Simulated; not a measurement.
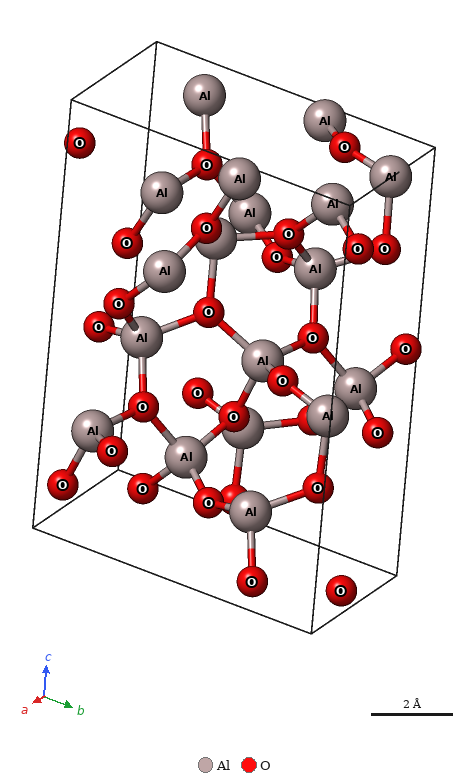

Fig. 1: The structure as given in the input (ball-and-stick view of the cell of the calculation, seen slightly off an axis). An atom can appear more than once, as a periodic image. Near neighbours in the periodic cell (some may lie outside the picture): Al has 4 O at 1.69 to 1.82 Å; Al has 3 O at 1.83 to 1.85 Å; O has 2 Al at 1.69 to 1.70 Å; O has 3 Al at 1.79 to 1.85 Å.

Al₁₆O₂₃: single-point calculation (part 1 of 2)

The run: single-point calculation of Al₁₆O₂₃ (defect cell, 39 atoms in the cell). Method and program: DFT PBE, scalar-relativistic, plane waves, PAW, spin-polarised.

The structure derives from a Materials Project entry.

What the program printed:
```
Engine: dft, aarch64-unknown-linux-gnu
Pseudopotentials: kind: paw
Pseudopotential: Al, paw, valence charge 3, recommended cutoff 420 eV (normal), Al.paw
Pseudopotential: O, paw, valence charge 6, recommended cutoff 420 eV (normal), O.paw
Functional definition: PBE
  parameter kappa = 0.804
  parameter beta = 0.06672455060314922
  exchange = pbe_x(kappa = kappa, mu = beta*pi^2/3)
  correlation = pbe_c(beta = beta)
Crystal: 39 atoms, lattice volume = 524.296 Å³
Basis set: ecut = 420 eV, 10237 PW (Γ), exchange–correlation on 100×100×144 points (8 copies of the dense FFT grid, shifted against one another)
Bands: 133, of which v1, the nominal top of the filled ones, is band 93 counted from 1 (92 counted from 0)
Symmetry: 1 space group operations
Space group: P1 (ITA 1), of the structure as read, at distance tolerance 8.1e-5 Å
Magnetic group: BNS 1.1 (UNI 1), of the structure as read, at distance tolerance 8.1e-5 Å
k-points: 8
Non-local potential: Al, projectors of the file, l = 0: 2, l = 1: 2, l = 2: 1
Non-local potential: O, projectors of the file, l = 0: 2, l = 1: 2, l = 2: 1
PAW form: soft (Blöchl's): semilocal exchange-correlation on the pseudo side does not see the compensation charge
PAW one-centre angular grid: Al, 110 points (default); XC on 64 Gauss nodes
PAW one-centre angular grid: O, 110 points (default); XC on 64 Gauss nodes
Initial density: superposition of atomic densities (chi_scale 0.1, normalization cell, long waves kept (reshape's long-wave potential 0.23 eV rms))
Starting moments: Σ|m| = 1.6 μB on 8 of 39 sites
Initial wavefunctions: pseudopotential atomic-orbital guess
Functional: x = pbe(κ = 0.804, μ = 0.2195149727645171), c = pbe(β = 0.06672455060314922)
SCF iter   1: F=—  HF=-21727.291996 eV  |F-HF|=—  |Δ(HF+E_count)|=         —  Δρ=6.16e-2 (↑5.65e-2 ↓6.16e-2)  dr2=7.68e1  dr2_m=1.90e-1  M=0.000 μB ∫|m|=0.197 μB  β_m=0.30  ethr=3.10e-3  ⟨swp⟩=5.8  Hψ=8737  notcnv=0  defer=250
preconditioner: auto → Resta (q_TF=auto, 2.296 Å⁻¹)  ε∞=2.8  [insulator: Δε(μ)=3.796 eV  Ē_g=16.494 eV  σ=0.050 eV  W_gap=1.00  n_scr=108 (ndim 8)  ℏωp=22.1 eV  f_vac=0.025  D(μ)=0.00/eV (n_scr^D=0)  ε∞_Penn≈2.8]
spin=Collinear: Resta preconditioning applied to the charge; magnetization (m = ρ↑ − ρ↓) channel mixes plain (no charge-response kernel on spin).
SCF iter   2: F=—  HF=-21709.411688 eV  |F-HF|=—  |Δ(HF+E_count)|=    1.79e1  Δρ=2.64e-2 (↑2.38e-2 ↓2.64e-2)  dr2=1.49e1  dr2_m=9.85e-2  M=0.000 μB ∫|m|=0.158 μB  β_m=0.30  ethr=3.10e-3  ⟨swp⟩=2.7  Hψ=4060  notcnv=0  defer=546
SCF iter   3: F=—  HF=-21706.256153 eV  |F-HF|=—  |Δ(HF+E_count)|=    3.16e0  Δρ=1.57e-2 (↑1.57e-2 ↓1.51e-2)  dr2=2.49e0  dr2_m=5.24e-2  M=0.000 μB ∫|m|=0.126 μB  β_m=0.30  ethr=3.10e-3  ⟨swp⟩=2.0  Hψ=3675  notcnv=0  defer=546
SCF iter   4: F=—  HF=-21706.165818 eV  |F-HF|=—  |Δ(HF+E_count)|=   9.03e-2  Δρ=3.22e-3 (↑3.22e-3 ↓3.18e-3)  dr2=8.76e-2  dr2_m=2.76e-2  M=0.000 μB ∫|m|=0.098 μB  β_m=0.30  ethr=1.34e-3  ⟨swp⟩=3.0  Hψ=2908  notcnv=0  defer=546
SCF iter   5: F=—  HF=-21706.202756 eV  |F-HF|=—  |Δ(HF+E_count)|=   3.69e-2  Δρ=2.23e-3 (↑2.23e-3 ↓2.12e-3)  dr2=2.15e-2  dr2_m=1.50e-2  M=0.000 μB ∫|m|=0.077 μB  β_m=0.30  ethr=4.71e-5  ⟨swp⟩=2.0  Hψ=2733  notcnv=0  defer=546
SCF iter   6: F=—  HF=-21706.227955 eV  |F-HF|=—  |Δ(HF+E_count)|=   2.52e-2  Δρ=1.54e-3 (↑1.48e-3 ↓1.54e-3)  dr2=7.50e-3  dr2_m=8.19e-3  M=0.000 μB ∫|m|=0.061 μB  β_m=0.30  ethr=1.15e-5  ⟨swp⟩=2.5  Hψ=2662  notcnv=0  defer=546
SCF iter   7: F=—  HF=-21706.243619 eV  |F-HF|=—  |Δ(HF+E_count)|=   1.57e-2  Δρ=1.01e-3 (↑9.57e-4 ↓1.01e-3)  dr2=5.42e-4  dr2_m=4.52e-3  M=0.000 μB ∫|m|=0.048 μB  β_m=0.30  ethr=4.03e-6  ⟨swp⟩=2.0  Hψ=2796  notcnv=0  defer=546
Mixer restart at iter 7: flushing history
spin-set hold released at iteration 7 (site moments contracting): the magnetisation degrees of freedom join the quasi-Newton model from the next iteration; the mixer history was flushed
SCF iter   8: F=—  HF=-21706.244681 eV  |F-HF|=—  |Δ(HF+E_count)|=   1.06e-3  Δρ=7.44e-4 (↑7.22e-4 ↓7.44e-4)  dr2=2.98e-4  dr2_m=2.52e-3  M=0.000 μB ∫|m|=0.037 μB  β_m=0.65  ethr=2.91e-7  ⟨swp⟩=2.5  Hψ=2642  notcnv=0  defer=546
SCF iter   9: F=—  HF=-21706.246144 eV  |F-HF|=—  |Δ(HF+E_count)|=   1.46e-3  Δρ=7.37e-5 (↑5.56e-5 ↓7.37e-5)  dr2=4.80e-5  dr2_m=7.55e-6  M=0.000 μB ∫|m|=0.004 μB  β_m=0.61  ethr=1.60e-7  ⟨swp⟩=2.3  Hψ=3086  notcnv=0  defer=546
SCF iter  10: F=—  HF=-21706.246605 eV  |F-HF|=—  |Δ(HF+E_count)|=   4.61e-4  Δρ=2.76e-5 (↑2.76e-5 ↓2.29e-5)  dr2=5.70e-6  dr2_m=2.08e-6  M=0.000 μB ∫|m|=0.003 μB  β_m=0.77  ethr=2.58e-8  ⟨swp⟩=2.1  Hψ=3233  notcnv=0  defer=546
SCF iter  11: F=—  HF=-21706.246616 eV  |F-HF|=—  |Δ(HF+E_count)|=   1.12e-5  Δρ=1.00e-5 (↑9.53e-6 ↓1.00e-5)  dr2=1.55e-6  dr2_m=1.06e-7  M=0.000 μB ∫|m|=0.001 μB  β_m=0.76  ethr=3.07e-9  ⟨swp⟩=2.0  Hψ=2986  notcnv=0  defer=546
SCF iter  12: F=—  HF=-21706.246617 eV  |F-HF|=—  |Δ(HF+E_count)|=   1.10e-6  Δρ=5.48e-6 (↑5.48e-6 ↓5.34e-6)  dr2=5.58e-7  dr2_m=2.37e-9  M=0.000 μB ∫|m|=0.000 μB  β_m=0.66  ethr=8.31e-10  ⟨swp⟩=2.0  Hψ=2814  notcnv=0  defer=546
SCF iter  13: F=—  HF=-21706.246617 eV  |F-HF|=—  |Δ(HF+E_count)|=   8.44e-8  Δρ=1.10e-6 (↑9.56e-7 ↓1.10e-6)  dr2=3.43e-8  dr2_m=1.40e-9  M=0.000 μB ∫|m|=0.000 μB  β_m=0.83  ethr=5.38e-11  ⟨swp⟩=17.2  Hψ=13743  notcnv=0
SCF iter  14: F=—  HF=-21706.246617 eV  |F-HF|=—  |Δ(HF+E_count)|=   5.93e-8  Δρ=3.63e-7 (↑3.42e-7 ↓3.63e-7)  dr2=1.65e-9  dr2_m=3.19e-10  M=0.000 μB ∫|m|=0.000 μB  β_m=0.87  ethr=1.84e-11  ⟨swp⟩=3.4  Hψ=5019  notcnv=0
SCF iter  15: F=-21706.246617 eV  HF=-21706.246617 eV  |F-HF|=4.95e-10  |Δ(HF+E_count)|=   2.51e-9  Δρ=2.11e-7 (↑2.11e-7 ↓2.03e-7)  dr2=6.46e-10  dr2_m=1.27e-11  M=0.000 μB ∫|m|=0.000 μB  ethr=1.00e-12  ⟨swp⟩=3.7  Hψ=4722  notcnv=0
SCF 1 converged in 15 iterations: F = -21706.246617 eV  dr2 = 6.46e-10
  greatest PAW one-centre occupation: 0.861 electrons in one spin orbital (limit 2), on the O atom at site 36 (counted from 0), in its partial waves of l = 0
```

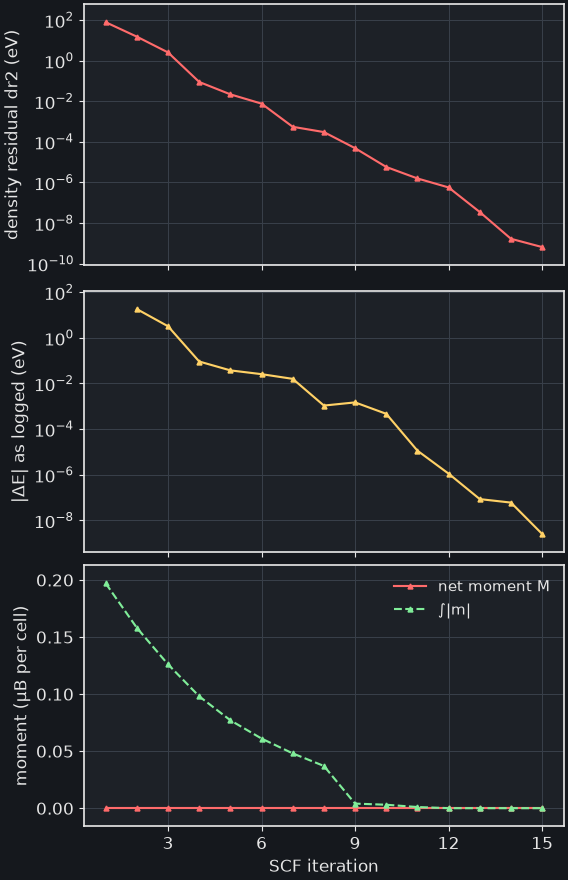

Fig. 2: Convergence of the self-consistent field: density residual dr2, size of the energy change and magnetic moment against the SCF iteration. The residual falls at every step. The net moment stays at 0.0 μB per cell, and ∫|m| falls to zero.

```
WARN: the starting moments were not kept: the SCF closed with an absolute magnetisation of 8.1e-6 μB, where they sum to 1.6 μB in size (8 sites). That is at most 0.1 of that sum. Measured as dr2_m measures the in/out step, that magnetisation stands 5.6e-12 eV from none, at or under the dr2_threshold of 1.0e-7 eV: it is no larger than a step whose dr2_m would equal this threshold. The system may hold no moment; this SCF shows only that its start led to no more than that. To try another start: raise the starting moments (crystal.atoms[].spin, magnetization.per_species, magnetization.initial_magnetization, or on a non-collinear deck that types none of these the spinor_matrix: blocks that start its atoms; where the total moment is fixed, keep their sum and leave initial_magnetization as it is; typed ones take the place of any that the run laid by itself, positive ones on a crystal's lanthanoids without a Hubbard term where scf.initial_density.shell_occupations: [] is typed) or, if the notice of its spin-set hold's release reads "site moments contracting" or "site moments show no strong build", lengthen the hold (scf.mixing.spin_hold: { on: { confirm: 4 } }). Each may lead to a state that holds a moment. A second SCF, from the converged charge density, with the starting moments and any scf.initial_density.shell_occupations laid on it anew, would have followed, and was not run: the deck does not ask for one (magnetization.retry_lost_moments is false, the default). To let it run, set magnetization.retry_lost_moments: true and run the deck again, where that key's refused combinations let it; where memory then withholds it, that run's warning says so.
SCF converged after 15 iterations
Magnetization: 0.0000 μB (93.0000 up, 93.0000 down)
Absolute magnetization: 0.0000 μB (∫|ρ↑−ρ↓|, with the PAW one-centre terms)
Spin contamination: 0.0000 ħ² per cell (⟨S²⟩ above its minimum at these occupations)
Per-site moments (μB) at R_I (Å): [(2.5835524209203603e-8, 0.6998087668262617), (-2.542647089728423e-9, 0.699134478563303), (1.360706690508655e-8, 0.6971118652046868), (1.1083418135661602e-8, 0.7005691702901048), (2.5884100752544272e-8, 0.6997513910881604), (-2.649180863795738e-9, 0.699175525269313), (1.36172558398265e-8, 0.6970893996378817), (1.1399465117010638e-8, 0.7006594388830855), (1.15729987891901e-8, 0.6996108394131666), (1.2190248013572032e-8, 0.6995125498334452), (6.032873655168883e-8, 0.7553983689665787), (-1.8723576306231213e-9, 0.6970897727720713), (1.1925933330883805e-8, 0.6995480658604146), (1.1773452271821633e-8, 0.6995468665031609), (6.078578396985707e-8, 0.7553979075501023), (-1.6576564939462234e-9, 0.6971184030464411), (1.1540740052693483e-9, 0.6970897727720713), (1.510027108572396e-8, 0.6995125498334452), (1.4676891050095083e-8, 0.6995480658604146), (-5.746189202396579e-7, 0.7457837797810513), (3.175731695251163e-8, 0.7391780297054533), (-5.560372517270612e-7, 0.7403651147882535), (3.790634323211501e-8, 0.7410582668384175), (-5.733109830798979e-7, 0.7457227027077032), (3.260422253295384e-8, 0.7392049323119868), (-5.615167971101038e-7, 0.7403913164629732), (4.0048246084273883e-8, 0.7411372532985215), (4.086491558802005e-8, 0.7380239198050447), (5.2951405406746e-8, 0.7398731016989012), (-5.391630053249253e-7, 0.7444270988814525), (2.8060574096046746e-8, 0.7403135334386267), (4.052251156688716e-8, 0.7379571953865834), (5.215678876777992e-8, 0.7399705020528226), (-5.399812517119129e-7, 0.7445038510390005), (2.8179600713581546e-8, 0.7402690922911069), (1.4243954776143217e-8, 0.7005691702901048), (1.7606929520525166e-8, 0.6970893996378817), (6.718371573132011e-8, 0.6997513910881604), (4.037108548720585e-9, 0.699134478563303)]
Free energy (F): -21706.246617 eV
Harris-Foulkes:  -21706.246617 eV  (|F-HF|=4.95e-10)
Internal energy: -21706.246617 eV  (E = F + TS)
E sigma→0 (E₀):  -21706.246617 eV
Fermi energy:    5.470210 eV
--- Per-component energies (eV) ---
  E_band       = -675.921194
  E_kinetic    = 4490.042398
  E_local      = -11519.826798  (includes V_loc(G=0)·N_el)
  E_nonlocal   = 1262.903064
  E_hartree    = 4322.635634
  E_xc         = -2352.861943
  E_vxc        = -2653.717192  (∫ρ·V_xc dr)
  E_paw        = -11132.550197  (= ΣΔE_a)
  E_vpaw       = -900.652002  (= ΣTr[D̂ρ^β])
  E_aug_tail   = 0.058150  (compensation charges beyond the density's cutoff)
  E_ewald      = -6776.646925
  E_smearing   = -0.000000  (= −TS)
  E_closure    = 0.000000  (closes the sum)
  Σ components = -21706.246617   (vs F -21706.246617, Δ=0.00e0)
--- Forces (eV/Å), atoms counted from 1 ---
  atom   1  Al     0.00777191     0.02189135    -0.00279198
  atom   2  Al     0.00184272    -0.01190356    -0.00079579
  atom   3  Al     0.01123908     0.00268915    -0.01051501
  atom   4  Al    -0.00381851    -0.00422163    -0.00830774
  atom   5  Al    -0.00420847     0.02308906     0.01005479
  atom   6  Al    -0.00426068    -0.01431314    -0.00292879
  atom   7  Al    -0.00776891     0.00023495    -0.01188655
  atom   8  Al    -0.00071130    -0.00265053    -0.00783101
  atom   9  Al    -0.00492126     0.01136700     0.00717854
  atom  10  Al    -0.00659561    -0.00199406    -0.00283106
  atom  11  Al     0.00924861     0.00762642     0.00152839
  atom  12  Al    -0.00396682    -0.01441013     0.00662632
  atom  13  Al     0.00617004     0.01867575    -0.00104652
  atom  14  Al     0.00361645    -0.00430247    -0.00372432
  atom  15  Al    -0.01011512     0.00471884    -0.00220002
  atom  16  Al     0.00343812    -0.01042630     0.00598662
  atom  17  O      0.00300343     0.00326625    -0.00452445
  atom  18  O      0.00284491    -0.00078102     0.00563391
  atom  19  O     -0.00401067    -0.00824253    -0.00958942
  atom  20  O     -0.00049595    -0.00494486     0.00333555
  atom  21  O     -0.00024445     0.00528233    -0.00312534
  atom  22  O     -0.00732364    -0.01025722     0.00538340
  atom  23  O      0.00297030     0.00707062    -0.00073146
  atom  24  O     -0.00457178    -0.00514852     0.00773834
  atom  25  O     -0.00139567     0.00936611    -0.00152845
  atom  26  O      0.00879081    -0.01033892     0.00987092
  atom  27  O     -0.00250907     0.00934794    -0.00328433
  atom  28  O     -0.00268589     0.00486560     0.00417337
  atom  29  O      0.00035778    -0.01083436     0.00251593
  atom  30  O     -0.00176927    -0.01023568    -0.00034820
  atom  31  O      0.00221224     0.01195768     0.00087289
  atom  32  O      0.00275963    -0.00097778    -0.00381435
  atom  33  O     -0.00114340    -0.00712915     0.00706607
  atom  34  O      0.00619523    -0.00624262    -0.00464838
  atom  35  O     -0.00355144     0.00890135     0.00017017
  atom  36  O      0.00608747    -0.00408424     0.00445923
  atom  37  O     -0.00094022    -0.00082083     0.00737340
  atom  38  O     -0.00449668    -0.01167232    -0.00253388
  atom  39  O      0.00295662     0.00557320    -0.00097083
  max |Σ_I F_I| component: 9.94e-6 eV/Å
--- Band table (eV; the first three rows and the last of 16) ---
```

Time and hardware: the run behind this (39 atoms in its input) took 2.7 min of wall time on 4 threads of Arm Neoverse V1, with a peak memory of 2 GiB. Launch command: `dft run input.yaml --threads 4 --pin off --max-ram 10240MiB --backend cpu --events-out ev --progress --plain --runs-dir out`. The host was shared, and the program was a development build.
